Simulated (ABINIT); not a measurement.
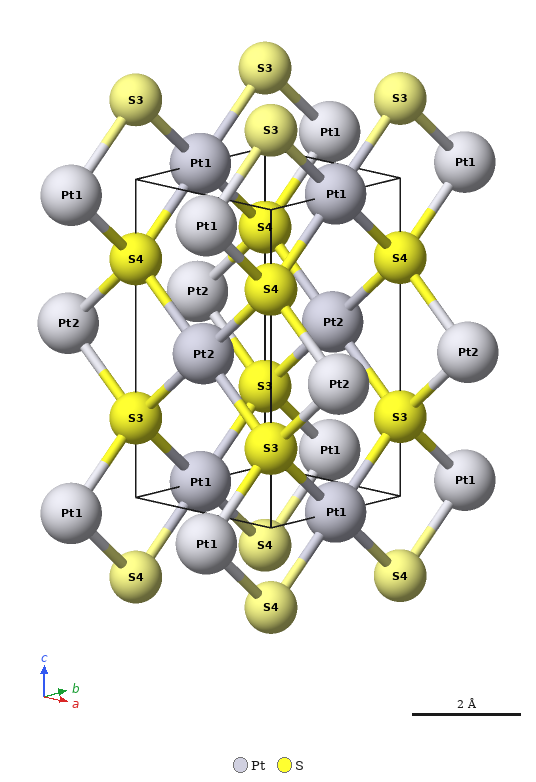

The starting structure (ball-and-stick view of the cell of the calculation, seen at an oblique angle; neighbours outside the cell are drawn fainter; atoms are numbered from 1 in the order of the input). Near neighbours in the crystal (not all of them lie inside the picture): Pt has 4 S at 2.32 Å; S has 4 Pt at 2.32 Å.

# PtS: geometry relaxation (part 1 of 3)

System: PtS (4 atoms in the cell).
Method: Kohn-Sham DFT of a periodic cell, PBEsol, JTH PAW PBE v2.0, no spin polarisation (ABINIT 10.8.3).

The structure derives from a Materials Project entry.

Output
```
.Version 10.8.3 of ABINIT
 Symmetries : space group P4_2/m m c (#131); Bravais tP (primitive tetrag.)
================================================================================
 Values of the parameters that define the memory need of the present run
     intxc =       0    ionmov =       2      iscf =      17    lmnmax =      18
     lnmax =       6     mgfft =      54  mpssoang =       3    mqgrid =    3554
     natom =       4  nloc_mem =       2    nspden =       1   nspinor =       1
    nsppol =       1      nsym =      16    n1xccc =       1    ntypat =       2
    occopt =       3   xclevel =       2
       mpw =        2740          nfft =       48600          nkpt =          30
 PAW method is used; the additional fine FFT grid is defined by:
   mgfftf=        72    nfftf =    145800
================================================================================
================================================================================

--------------------------------------------------------------------------------
------------- Echo of variables that govern the present computation ------------
--------------------------------------------------------------------------------
 -outvars: echo values of preprocessed input variables --------
            acell      6.6035756272E+00  6.6035756272E+00  1.1558120358E+01 Bohr
              amu      1.95080000E+02  3.20660000E+01
          chkprim           0
      chksymtnons           0
          dilatmx      1.08000000E+00
             ecut      2.00000000E+01 Hartree
           ecutsm      5.00000000E-01 Hartree
           ionmov           2
              ixc     -116133
         kptrlatt        7    0    0      0    7    0      0    0    4
          kptrlen      4.62250294E+01
            natom           4
            nband          20
            ngfft          30      30      54
          ngfftdg          45      45      72
             nkpt          30
            nstep         100
             nsym          16
            ntime          60
           ntypat           2
           occopt           3
          optcell           2
        pawecutdg      4.00000000E+01 Hartree
          pawovlp     -1.0000000000E+00
         pawxcdev           0
           prtden           0
        prtebands           0
           prteig           0
            prtwf           0
          spgroup         131
           tolsym      1.00000000E-06
           tolvrs      1.00000000E-09
           tsmear      1.83746611E-03 Hartree
            typat      1  1  2  2
           useylm           1
           xangst     -6.0404345481E-10  1.7472308644E+00 -1.0402487741E-09
                       1.7472308644E+00 -6.0404345481E-10  3.0581469440E+00
                      -6.0404345481E-10 -6.0404345481E-10  1.5290734715E+00
                      -6.0404345481E-10 -6.0404345481E-10  4.5872204165E+00
            xcart     -1.1414766977E-09  3.3017878124E+00 -1.9657852858E-09
                       3.3017878124E+00 -1.1414766977E-09  5.7790601769E+00
                      -1.1414766977E-09 -1.1414766977E-09  2.8895300875E+00
                      -1.1414766977E-09 -1.1414766977E-09  8.6685902663E+00
             xred     -1.7285736731E-10  4.9999999983E-01 -1.7007828479E-10
                       4.9999999983E-01 -1.7285736731E-10  4.9999999983E-01
                      -1.7285736731E-10 -1.7285736731E-10  2.4999999983E-01
                      -1.7285736731E-10 -1.7285736731E-10  7.4999999983E-01
            znucl       78.00000   16.00000

================================================================================

 chkinp: Checking input parameters for consistency.

================================================================================
== DATASET  1 ==================================================================

--- !DatasetInfo
iteration_state: {dtset: 1, }
dimensions: {natom: 4, nkpt: 30, mband: 20, nsppol: 1, nspinor: 1, nspden: 1, mpw: 2740, }
cutoff_energies: {ecut:  20.0, pawecutdg:  40.0, }
electrons: {nelect:   3.20000000E+01, charge:   0.00000000E+00, occopt:   3.00000000E+00, tsmear:   1.83746611E-03, }
meta: {optdriver: 0, ionmov: 2, optcell: 2, iscf: 17, paral_kgb: 0, }
...

 Real(R)+Recip(G) space primitive vectors, cartesian coordinates (Bohr,Bohr^-1):
 R(1)=  6.6035756  0.0000000  0.0000000  G(1)=  0.1514331  0.0000000  0.0000000
 R(2)=  0.0000000  6.6035756  0.0000000  G(2)=  0.0000000  0.1514331  0.0000000
 R(3)=  0.0000000  0.0000000 11.5581204  G(3)=  0.0000000  0.0000000  0.0865193
 Unit cell volume ucvol=  5.0401739E+02 bohr^3
 Angles (23,13,12)=  9.00000000E+01  9.00000000E+01  9.00000000E+01 degrees

 Coarse grid specifications (used for wave-functions):

 getcut: wavevector=  0.0000  0.0000  0.0000  ngfft=  30  30  54
         ecut(hartree)=     23.328   => boxcut(ratio)=   2.08948

 Fine grid specifications (used for densities):

 getcut: wavevector=  0.0000  0.0000  0.0000  ngfft=  45  45  72
         ecut(hartree)=     46.656   => boxcut(ratio)=   2.02594

--- Pseudopotential description ------------------------------------------------
- pspini: atom type   1  psp file is ./Pt.GGA_PBE-JTH.xml
 Pseudopotential format is: paw10
 basis_size (lnmax)=  6 (lmn_size= 18), orbitals=   0   0   1   1   2   2
 Spheres core radius: rc_sph= 2.51621648
 Shapefunction is SIN type: shapef(r)=[sin(pi*r/rshp)/(pi*r/rshp)]**2
 Radius for shape functions =  2.25451594
 Compensation charge density is not taken into account in XC energy/potential

- pspini: atom type   2  psp file is ./S.GGA_PBE-JTH.xml
 Pseudopotential format is: paw10
 basis_size (lnmax)=  4 (lmn_size=  8), orbitals=   0   0   1   1
 Spheres core radius: rc_sph= 1.90380259
 Shapefunction is SIN type: shapef(r)=[sin(pi*r/rshp)/(pi*r/rshp)]**2
 Radius for shape functions =  1.40128485
 Compensation charge density is not taken into account in XC energy/potential

   2.24816089E+03                                ecore*ucvol(ha*bohr**3)
--------------------------------------------------------------------------------

================================================================================

=== [ionmov= 2] Broyden-Fletcher-Goldfarb-Shanno method (forces)
================================================================================

--- Iteration: ( 1/60) Internal Cycle: (1/1)
--------------------------------------------------------------------------------

---SELF-CONSISTENT-FIELD CONVERGENCE--------------------------------------------

--- !BeginCycle
iteration_state: {dtset: 1, itime: 1, icycle: 1, }
solver: {iscf: 17, nstep: 100, nline: 4, wfoptalg: 10, }
tolerances: {tolvrs: 1.00E-09, }
...

     iter   Etot(hartree)      deltaE(h)  residm     nres2
 ETOT  1  -74.666488293578    -7.467E+01 6.417E-02 2.787E+01
 ETOT  2  -74.900572254684    -2.341E-01 1.865E-02 1.855E+01
 ETOT  3  -74.795956238007     1.046E-01 6.074E-03 2.160E+00
 ETOT  4  -74.808445494936    -1.249E-02 2.471E-03 7.143E-01
 ETOT  5  -74.808545773265    -1.003E-04 1.448E-03 3.249E-01
 ETOT  6  -74.808469936055     7.584E-05 7.856E-04 1.553E-01
 ETOT  7  -74.808116406299     3.535E-04 6.898E-04 7.993E-03
 ETOT  8  -74.808190966403    -7.456E-05 3.455E-04 1.454E-03
 ETOT  9  -74.808195260367    -4.294E-06 3.528E-04 2.017E-03
 ETOT 10  -74.808192262022     2.998E-06 1.293E-04 2.834E-04
 ETOT 11  -74.808192288398    -2.638E-08 1.645E-04 1.573E-05
 ETOT 12  -74.808192355157    -6.676E-08 4.607E-05 2.973E-06
 ETOT 13  -74.808192353656     1.501E-09 7.270E-05 2.712E-07
 ETOT 14  -74.808192357074    -3.418E-09 1.824E-05 1.226E-06
 ETOT 15  -74.808192355076     1.997E-09 3.102E-05 3.569E-07
 ETOT 16  -74.808192354539     5.378E-10 1.045E-05 6.305E-08
 ETOT 17  -74.808192354670    -1.316E-10 2.075E-05 2.345E-08
 ETOT 18  -74.808192354665     5.571E-12 7.609E-06 3.092E-10

 At SCF step   18       nres2   =  3.09E-10 < tolvrs=  1.00E-09 =>converged.

 Cartesian components of stress tensor (hartree/bohr^3)
  sigma(1 1)=  4.85529477E-05  sigma(3 2)=  0.00000000E+00
  sigma(2 2)=  4.85529477E-05  sigma(3 1)=  0.00000000E+00
  sigma(3 3)=  7.07286807E-05  sigma(2 1)=  0.00000000E+00

--- !ResultsGS
iteration_state: {dtset: 1, itime: 1, icycle: 1, }
comment   : Summary of ground state results
lattice_vectors:
- [  6.6035756,   0.0000000,   0.0000000, ]
- [  0.0000000,   6.6035756,   0.0000000, ]
- [  0.0000000,   0.0000000,  11.5581204, ]
lattice_lengths: [   6.60358,    6.60358,   11.55812, ]
lattice_angles: [ 90.000,  90.000,  90.000, ] # degrees, (23, 13, 12)
lattice_volume:   5.0401739E+02
convergence: {deltae:  5.571E-12, res2:  3.092E-10, residm:  7.609E-06, diffor: null, }
etotal    :  -7.48081924E+01
entropy   :   0.00000000E+00
fermie    :   2.30874152E-01
cartesian_stress_tensor: # hartree/bohr^3
- [  4.85529477E-05,   0.00000000E+00,   0.00000000E+00, ]
- [  0.00000000E+00,   4.85529477E-05,   0.00000000E+00, ]
- [  0.00000000E+00,   0.00000000E+00,   7.07286807E-05, ]
pressure_GPa:  -1.6460E+00
xred      :
- [ -1.7286E-10,   5.0000E-01,  -1.7008E-10, Pt]
- [  5.0000E-01,  -1.7286E-10,   5.0000E-01, Pt]
- [ -1.7286E-10,  -1.7286E-10,   2.5000E-01,  S]
- [ -1.7286E-10,  -1.7286E-10,   7.5000E-01,  S]
cartesian_forces: # hartree/bohr
- [  1.43351593E-30,   1.43351593E-30,   8.73621253E-30, ]
- [  1.43351593E-30,   1.43351593E-30,   8.73621253E-30, ]
- [  1.43351593E-30,  -4.30054779E-30,  -8.73621253E-30, ]
- [ -4.30054779E-30,   1.43351593E-30,  -8.73621253E-30, ]
force_length_stats: {min:   8.96835242E-30, max:   9.84231114E-30, mean:   9.40533178E-30, }
...

 Integrated electronic density in atomic spheres:
 ------------------------------------------------
 Atom  Sphere_radius  Integrated_density
    1        2.51622          8.75039589
    2        2.51622          8.75039589
    3        1.90380          3.59385728
    4        1.90380          3.59385728

---OUTPUT-----------------------------------------------------------------------

 Cartesian coordinates (xcart) [bohr]
 -1.14147669773623E-09  3.30178781244148E+00 -1.96578528581732E-09
  3.30178781244148E+00 -1.14147669773623E-09  5.77906017686579E+00
 -1.14147669773623E-09 -1.14147669773623E-09  2.88953008745000E+00
 -1.14147669773623E-09 -1.14147669773623E-09  8.66859026628157E+00
 Reduced coordinates (xred)
 -1.72857367308765E-10  4.99999999827143E-01 -1.70078284789099E-10
  4.99999999827143E-01 -1.72857367308765E-10  4.99999999829922E-01
 -1.72857367308765E-10 -1.72857367308765E-10  2.49999999829922E-01
 -1.72857367308765E-10 -1.72857367308765E-10  7.49999999829922E-01
 Cartesian forces (fcart) [Ha/bohr]; max,rms= 8.73621E-30 5.43603E-30 (free atoms)
  1.43351593093132E-30  1.43351593093132E-30  8.73621252796028E-30
  1.43351593093132E-30  1.43351593093132E-30  8.73621252796028E-30
  1.43351593093132E-30 -4.30054779279397E-30 -8.73621252796028E-30
 -4.30054779279397E-30  1.43351593093132E-30 -8.73621252796028E-30
 Gradient of E wrt nuclear positions in reduced coordinates (gred)
 -9.46633086265214E-30 -9.46633086265214E-30 -1.00974195868289E-28
 -9.46633086265214E-30 -9.46633086265214E-30 -1.00974195868289E-28
 -9.46633086265214E-30  2.83989925879564E-29  1.00974195868289E-28
  2.83989925879564E-29 -9.46633086265214E-30  1.00974195868289E-28
 Scale of Primitive Cell (acell) [bohr]
  6.60357562716591E+00  6.60357562716591E+00  1.15581203576631E+01
 Real space primitive translations (rprimd) [bohr]
  6.60357562716591E+00  0.00000000000000E+00  0.00000000000000E+00
  0.00000000000000E+00  6.60357562716591E+00  0.00000000000000E+00
  0.00000000000000E+00  0.00000000000000E+00  1.15581203576631E+01
 Unitary Cell Volume (ucvol) [Bohr^3]=  5.04017393936260E+02
 Angles (23,13,12)= [degrees]
  9.00000000000000E+01  9.00000000000000E+01  9.00000000000000E+01
 Lengths [Bohr]
  6.60357562716591E+00  6.60357562716591E+00  1.15581203576631E+01
 Stress tensor in cartesian coordinates (strten) [Ha/bohr^3]
  4.85529476924942E-05  0.00000000000000E+00  0.00000000000000E+00
  0.00000000000000E+00  4.85529476924908E-05  0.00000000000000E+00
  0.00000000000000E+00  0.00000000000000E+00  7.07286807284588E-05
 Total energy (etotal) [Ha]= -7.48081923546646E+01

--- Iteration: ( 2/60) Internal Cycle: (1/1)
--------------------------------------------------------------------------------

---SELF-CONSISTENT-FIELD CONVERGENCE--------------------------------------------

--- !BeginCycle
iteration_state: {dtset: 1, itime: 2, icycle: 1, }
solver: {iscf: 17, nstep: 100, nline: 4, wfoptalg: 10, }
tolerances: {tolvrs: 1.00E-09, }
...

     iter   Etot(hartree)      deltaE(h)  residm     nres2
 ETOT  1  -74.808429191737    -7.481E+01 1.858E-03 4.605E-02
 ETOT  2  -74.808361394336     6.780E-05 6.032E-04 1.444E-02
 ETOT  3  -74.808295448418     6.595E-05 3.818E-04 1.441E-03
 ETOT  4  -74.808301631056    -6.183E-06 1.887E-04 5.532E-04
 ETOT  5  -74.808302578888    -9.478E-07 8.294E-05 1.598E-04
 ETOT  6  -74.808303127962    -5.491E-07 1.183E-04 2.702E-05
 ETOT  7  -74.808303166997    -3.903E-08 3.301E-05 5.820E-06
 ETOT  8  -74.808303179083    -1.209E-08 5.964E-05 1.946E-06
 ETOT  9  -74.808303178963     1.199E-10 2.486E-05 3.151E-07
 ETOT 10  -74.808303178771     1.922E-10 4.126E-05 1.615E-08
 ETOT 11  -74.808303178930    -1.594E-10 1.864E-05 4.242E-09
 ETOT 12  -74.808303178926     4.604E-12 3.343E-05 4.468E-10

 At SCF step   12       nres2   =  4.47E-10 < tolvrs=  1.00E-09 =>converged.
```

The PBEsol cell relaxation behind this (4 atoms in its input) took 5.3 min of wall time on one thread of Arm Neoverse V1. The command was `abinit run.abi > log 2>&1`. The host was shared with other jobs.
